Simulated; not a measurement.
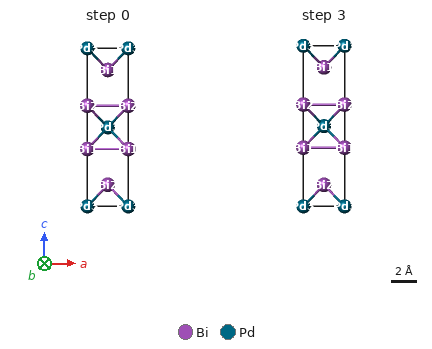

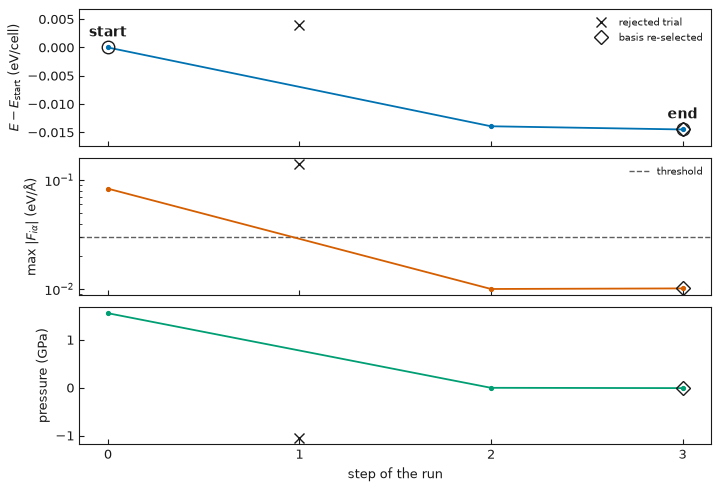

First and last geometry of a relaxation of crystalline Bi₂Pd (built on the Bi2Pd-type type) (coarse preliminary run), with the history of the run. The picture is a ball-and-stick view of the conventional cell (2 times the calculation's cell), seen along the b axis. Lengths and directions refer to the drawn axes.

The calculation used DFT PBE, scalar-relativistic, plane waves, PAW.

The input:
```yaml
crystal:
  lattice:
    - [-1.6917368743, 1.6917368743, 6.5329624745]
    - [1.6917368743, -1.6917368743, 6.5329624745]
    - [1.6917368743, 1.6917368743, -6.5329624745]
  atoms:
    - { symbol: Bi, position: [0.363, 0.363, 0.0] }
    - { symbol: Bi, position: [0.637, 0.637, 0.0] }
    - { symbol: Pd, position: [0.0, 0.0, 0.0] }
basis:
  ecutwfc: 420
  ecutrho_ratio: 4
kpoints:
  mp_grid: { grid: [8, 8, 8] }
hamiltonian:
  xc: pbe
scf:
  occupations: { method: gaussian, width: 0.05 }
output:
  forces: true
  stress: true
  eigenvalues: true
relax:
  f_tol: 0.03
  max_steps: 60
  cell: { stress_tol: 0.3 }
```

Command:
```bash
dft run input.yaml --threads 4 --pin off --max-ram 7168MiB --backend cpu --events-out ev --progress --plain --runs-dir out
```

What do the curves and the structures tell?

It converged. The largest moves relative to the cell, 0.037 Å, are those of Bi1 and Bi2. Bi2 goes along −c. Pd stays in place. The drawn cell changes as follows: a = b 3.383 → 3.408 Å (+0.7 %), c 13.066 → 13.276 Å (+1.6 %); the volume changes by +3.1 %. Among the contacts that change: Bi1–Bi1 3.383 → 3.408 Å, Bi1–Pd3 2.988 → 2.997 Å. The space group stays I4/mmm (No. 139). After 1 accepted move (3 points after the start) the energy has fallen by 14.5 meV per cell of the calculation. The largest force component goes from 0.084 to 0.01 eV/Å. The pressure goes from 1.56 to −0.01 GPa. The line search rejected the trial step at point 1 of the run, counted from 0. At 1 point the geometry stayed and the basis and grid were re-selected for the new cell (energy shift of 0.6 meV per cell of the calculation at most each time). Cost: 7.2 s on 4 threads of Arm Neoverse V2 (shared host), peak memory 0.45 GiB.
